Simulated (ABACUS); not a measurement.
## Run report: Ag2S, geometry relaxation (part 3 of 3)

Ag2S (Fm-3m, 3 atoms in the cell); Kohn-Sham DFT of a periodic cell, PBE, PseudoDojo NC SR 0.4.1 PBE standard, no spin polarisation (ABACUS 3.10.1); cutoff 1360.57 eV, 6×6×6 k-mesh, fermi-dirac of 0.05 eV. The structure derives from a Materials Project entry.

Geometry of the input (Å; fractional positions):
```
0.0000  3.1240  3.1240
3.1240  0.0000  3.1240
3.1240  3.1240  0.0000
Ag 0.2500  0.2500  0.2500
Ag 0.7500  0.7500  0.7500
S  0.0000  0.0000  0.0000
```

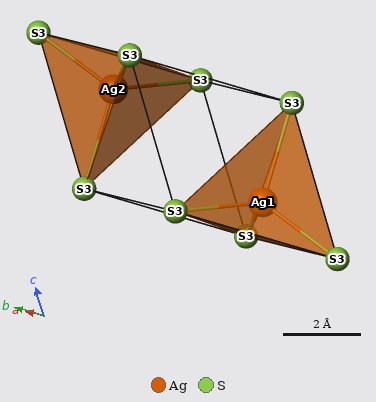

Figure 1. The geometry at step 1 of the log (polyhedral view of the cell of the calculation, seen at an oblique angle; polyhedra are completed across the faces of the cell; atoms are numbered from 1 in the order of the input).

The program's output, continued
```
----------------------------------------------------------

 LCAO ALGORITHM --------------- ION=   1  ELEC=   9--------------------------------

 Density error is 9.11091229327e-08
----------------------------------------------------------
     Energy           Rydberg                 eV
----------------------------------------------------------
 E_KohnSham     -642.1321144234      -8736.6556249460
 E_KS(sigma->0) -642.1320615591      -8736.6549056911
 E_Harris       -642.1321383600      -8736.6559506210
 E_band         -47.6729199170       -648.6233511685
 E_one_elec     -339.3711111700      -4617.3808485037
 E_Hartree      187.6716538109       2553.4038449113
 E_xc           -99.0191347625       -1347.2244437993
 E_Ewald        -391.4134165733      -5325.4527390446
 E_entropy(-TS) -0.0001057285        -0.0014385098
 E_descf        0.0000000000         0.0000000000
 E_exx          0.0000000000         0.0000000000
 E_Fermi        0.8176045362         11.1240804027
----------------------------------------------------------

 charge density convergence is achieved
 final etot is -8736.6556249 eV
 EFERMI = 11.124080403 eV

 STATE ENERGY(eV) AND OCCUPATIONS    NSPIN == 1
 1/16 kpoint (Cartesian) = 0.0000 0.0000 0.0000 (1726 pws)
       1       -80.0471     0.00925926
       2       -80.0420     0.00925926
       3       -43.5617     0.00925926
       4       -43.5617     0.00925926
       5       -43.5617     0.00925926
       6       -43.5342     0.00925926
       7       -43.5342     0.00925926
       8       -43.5342     0.00925926
       9       -2.07680     0.00925926
      10        5.58529     0.00925926
      11        5.58529     0.00925926
      12        5.58529     0.00925926
      13        6.50412     0.00925926
      14        6.50412     0.00925926
      15        8.04898     0.00925926
      16        8.04898     0.00925926
      17        8.04898     0.00925926
      18        8.58315     0.00925926
      19        8.58315     0.00925926
      20        10.0030     0.00925926
      21        11.0716     0.00685716
      22        11.0716     0.00685716
      23        11.0716     0.00685716
      24        15.5428    3.85449e-41
      25        15.5428    3.85449e-41
      26        15.5428    3.85449e-41
      27        19.4199    8.13334e-75

 2/16 kpoint (Cartesian) = 0.026638 0.026638 0.026638 (1753 pws)
       1       -80.0468      0.0740741
       2       -80.0423      0.0740741
       3       -43.5600      0.0740741
       4       -43.5599      0.0740741
       5       -43.5599      0.0740741
       6       -43.5361      0.0740741
       7       -43.5360      0.0740741
       8       -43.5360      0.0740741
       9       -1.99005      0.0740741
      10        5.56284      0.0740741
      11        5.67841      0.0740741
      12        5.67841      0.0740741
      13        6.61977      0.0740741
      14        6.61977      0.0740741
      15        7.90866      0.0740741
      16        7.95548      0.0740741
      17        7.95548      0.0740741
      18        8.39160      0.0740741
      19        8.39160      0.0740741
      20        9.55760      0.0740741
      21        10.9115      0.0730344
      22        10.9115      0.0730344
      23        11.4397    0.000134135
      24        14.9643    3.26441e-35
      25        16.0357    1.61540e-44
      26        16.0357    1.61540e-44
      27        20.4041    1.83844e-82

 3/16 kpoint (Cartesian) = 0.053277 0.053277 0.053277 (1754 pws)
       1       -80.0458      0.0740741
       2       -80.0432      0.0740741
       3       -43.5552      0.0740741
       4       -43.5549      0.0740741
       5       -43.5549      0.0740741
       6       -43.5414      0.0740741
       7       -43.5411      0.0740741
       8       -43.5411      0.0740741
       9       -1.81110      0.0740741
      10        5.65939      0.0740741
      11        5.90406      0.0740741
      12        5.90406      0.0740741
      13        6.94528      0.0740741
      14        6.94528      0.0740741
      15        7.62884      0.0740741
      16        7.69570      0.0740741
      17        7.69570      0.0740741
      18        7.94589      0.0740741
      19        7.94589      0.0740741
      20        8.54854      0.0740741
      21        10.6880      0.0740620
      22        10.6880      0.0740620
      23        11.7586    2.28038e-07
      24        15.3585    1.22917e-38
      25        16.7081    2.32928e-50
      26        16.7081    2.32928e-50
      27        20.0575    1.88519e-79

 4/16 kpoint (Cartesian) = 0.079915 0.079915 0.079915 (1758 pws)
       1       -80.0445      0.0370370
       2       -80.0445      0.0370370
       3       -43.5486      0.0370370
       4       -43.5482      0.0370370
       5       -43.5481      0.0370370
       6       -43.5481      0.0370370
       7       -43.5480      0.0370370
       8       -43.5480      0.0370370
       9       -1.71803      0.0370370
      10        5.82822      0.0370370
      11        6.05285      0.0370370
      12        6.05285      0.0370370
      13        7.31909      0.0370370
      14        7.31909      0.0370370
      15        7.49320      0.0370370
      16        7.50779      0.0370370
      17        7.50779      0.0370370
      18        7.53539      0.0370370
      19        7.53539      0.0370370
      20        7.91348      0.0370370
      21        10.6060      0.0370359
      22        10.6060      0.0370359
      23        11.7959    5.41402e-08
      24        16.1786    4.62975e-46
      25        16.8125    1.44379e-51
      26        16.8125    1.44379e-51
      27        19.7839    2.23964e-77

 5/16 kpoint (Cartesian) = 0.0000 0.0000 0.053277 (1754 pws)
       1       -80.0467      0.0555556
       2       -80.0424      0.0555556
       3       -43.5625      0.0555556
       4       -43.5625      0.0555556
       5       -43.5536      0.0555556
       6       -43.5426      0.0555556
       7       -43.5335      0.0555556
       8       -43.5335      0.0555556
       9       -1.96150      0.0555556
      10        5.39964      0.0555556
      11        5.79552      0.0555556
      12        5.79552      0.0555556
      13        6.56042      0.0555556
      14        6.72658      0.0555556
      15        7.84967      0.0555556
      16        7.84967      0.0555556
      17        8.03951      0.0555556
      18        8.13946      0.0555556
      19        8.57575      0.0555556
      20        9.59201      0.0555556
      21        10.6071      0.0555538
      22        10.6071      0.0555538
      23        11.9024    9.64020e-09
      24        14.8119    5.15864e-34
      25        16.1419    1.44752e-45
      26        16.1419    1.44752e-45
      27        18.9071    1.38653e-69

 6/16 kpoint (Cartesian) = 0.026638 0.026638 0.079915 (1757 pws)
       1       -80.0460       0.222222
       2       -80.0430       0.222222
       3       -43.5612       0.222222
       4       -43.5611       0.222222
       5       -43.5506       0.222222
       6       -43.5458       0.222222
       7       -43.5350       0.222222
       8       -43.5349       0.222222
       9       -1.81345       0.222222
      10        5.39498       0.222222
      11        6.01226       0.222222
      12        6.03226       0.222222
      13        6.72866       0.222222
      14        6.99212       0.222222
      15        7.62454       0.222222
      16        7.63717       0.222222
      17        7.63776       0.222222
      18        8.00944       0.222222
      19        8.35102       0.222222
      20        8.96678       0.222222
      21        10.1081       0.222222
      22        10.2719       0.222222
      23        12.6169    2.40114e-14
      24        14.7830    3.67727e-33
      25        16.5414    1.96089e-48
      26        16.8430    4.71025e-51
      27        18.5780    4.00821e-66

[... levels at 10 further k points ...]

 correction force for each atom along direction 1 is 5.40212e-14
 correction force for each atom along direction 2 is 3.26061e-15
 correction force for each atom along direction 3 is -8.07214e-14
------------------------------------------------------------------------------------------
 TOTAL-FORCE (eV/Angstrom)
------------------------------------------------------------------------------------------
                       Ag1         0.0000000000         0.0000000000         0.0000000000
                       Ag2         0.0000000000         0.0000000000         0.0000000000
                        S1         0.0000000000         0.0000000000         0.0000000000
------------------------------------------------------------------------------------------

----------------------------------------------------------------
 TOTAL-STRESS (KBAR)
----------------------------------------------------------------
         0.0165465861        -0.0000000000         0.0000000000
        -0.0000000000         0.0165465861        -0.0000000000
         0.0000000000         0.0000000000         0.0165465861
----------------------------------------------------------------
 TOTAL-PRESSURE: 0.016547 KBAR

 --------------------------------------------
 !FINAL_ETOT_IS -8736.6556249460390973 eV
 --------------------------------------------
```

File opt.log
```
      Step          Energy          fmax
BFGS:    0    -8736.655379        0.033996
BFGS:    1    -8736.655439        0.030014
BFGS:    2    -8736.655625        0.000211
```

Standard output
```
ABACUS v3.10.1

               Atomic-orbital Based Ab-initio Computation at UStc

%%%%%%%%%%%%%%%%%%%%%%%%%%%%%%%%%%%%%%%%%%%%%%%%%%%%%%%%%%%%%%%%%%%%%%%%%%%%%%%%%%%%%%%%%%%%%%%%%%%%%%%%%
 Warning: the number of valence electrons in pseudopotential > 11 for Ag: [Kr] 4d10 5s1
 Pseudopotentials with additional electrons can yield (more) accurate outcomes, but may be less efficient.
 If you're confident that your chosen pseudopotential is appropriate, you can safely ignore this warning.
%%%%%%%%%%%%%%%%%%%%%%%%%%%%%%%%%%%%%%%%%%%%%%%%%%%%%%%%%%%%%%%%%%%%%%%%%%%%%%%%%%%%%%%%%%%%%%%%%%%%%%%%%

 UNIFORM GRID DIM        : 54 * 54 * 54
 UNIFORM GRID DIM(BIG)   : 27 * 27 * 27
 ---------------------------------------------------------
 Self-consistent calculations for electrons
 ---------------------------------------------------------
 SPIN    KPOINTS         PROCESSORS  THREADS     NBASE
 1       16              4           4           65
 ---------------------------------------------------------
 Use Systematically Improvable Atomic bases
 ---------------------------------------------------------
 ELEMENT ORBITALS        NBASE       NATOM       XC
 Ag      3s2p2d1f-7au    26          2
 S       2s2p1d-7au      13          1
 ---------------------------------------------------------
 Initial plane wave basis and FFT box
 ---------------------------------------------------------
 -------------------------------------------
 SELF-CONSISTENT :
 -------------------------------------------
 START CHARGE      : atomic
 ITER       ETOT/eV          EDIFF/eV         DRHO     TIME/s
 GE1     -8.73584865e+03   0.00000000e+00   3.2157e-02   0.98
 GE2     -8.73651675e+03  -6.68103985e-01   2.1934e-02   0.88
 GE3     -8.73664836e+03  -1.31609574e-01   6.5353e-03   0.84
 GE4     -8.73665544e+03  -7.08328057e-03   8.4238e-04   0.85
 GE5     -8.73665562e+03  -1.76160518e-04   1.9751e-04   0.83
 GE6     -8.73665562e+03  -5.45113270e-06   3.7515e-05   0.86
 GE7     -8.73665562e+03  -3.37945506e-07   7.4975e-06   0.85
 GE8     -8.73665562e+03  -5.50038090e-09   2.6604e-07   0.85
 GE9     -8.73665562e+03  -2.73781614e-10   9.1109e-08   0.84
----------------------------------------------------------------
 TOTAL-STRESS (KBAR)
----------------------------------------------------------------
         0.0165465861        -0.0000000000         0.0000000000
        -0.0000000000         0.0165465861        -0.0000000000
         0.0000000000         0.0000000000         0.0165465861
----------------------------------------------------------------
 TOTAL-PRESSURE: 0.016547 KBAR
```

Trajectory as extended XYZ (Å, eV, eV/Å), 3 frames, from step=0 to step=2
```
3
Lattice="0.0000 3.1240 3.1240 3.1240 0.0000 3.1240 3.1240 3.1240 0.0000" Properties=species:S:1:pos:R:3:forces:R:3 step=0 energy=-8736.65538 pressure_GPa=0.27
Ag    1.5620    1.5620    1.5620    0.0000   0.0000   0.0000
Ag    4.6860    4.6860    4.6860    0.0000   0.0000   0.0000
S     0.0000    0.0000    0.0000    0.0000   0.0000   0.0000
3
Lattice="0.0000 3.1245 3.1245 3.1245 0.0000 3.1245 3.1245 3.1245 0.0000" Properties=species:S:1:pos:R:3:forces:R:3 step=1 energy=-8736.65544 pressure_GPa=0.24
Ag    1.5622    1.5622    1.5622    0.0000   0.0000   0.0000
Ag    4.6867    4.6867    4.6867    0.0000   0.0000   0.0000
S     0.0000    0.0000    0.0000    0.0000   0.0000   0.0000
3
Lattice="0.0000 3.1283 3.1283 3.1283 0.0000 3.1283 3.1283 3.1283 0.0000" Properties=species:S:1:pos:R:3:forces:R:3 step=2 energy=-8736.65562 pressure_GPa=0.00
Ag    1.5642    1.5642    1.5642    0.0000   0.0000   0.0000
Ag    4.6925    4.6925    4.6925    0.0000   0.0000   0.0000
S     0.0000    0.0000    0.0000    0.0000   0.0000   0.0000
```

Key numbers

```json
{"quantity": "outcome", "value": "converged"}
{"quantity": "space group (tolerance 0.01 Å)", "value": "Fm-3m (225)"}
{"quantity": "electrons treated", "value": "44"}
{"quantity": "free energy", "value": "−8736.6556 eV"}
{"quantity": "Fermi energy", "value": "11.124 eV"}
{"quantity": "gap on the k-point mesh", "value": "none (metallic)"}
{"quantity": "pressure", "value": "0.00 GPa"}
{"quantity": "final volume", "value": "61.23 Å³"}
{"quantity": "largest force (length of the vector) at the end", "value": "under 0.001 eV/Å"}
{"quantity": "final cell", "value": "a = 4.424 Å, b = 4.424 Å, c = 4.424 Å, α = 60.00°, β = 60.00°, γ = 60.00°"}
{"quantity": "hardware", "value": "4 threads of Intel Xeon @ 2.50GHz (Skylake/Cascade Lake), 16 GiB of memory available, shared host"}
{"quantity": "wall time", "value": "30 s (CPU time 2 min)"}
{"quantity": "peak memory", "value": "0.44 GiB"}
```

Notes

Points of doubt noted for this run: home made orbitals.
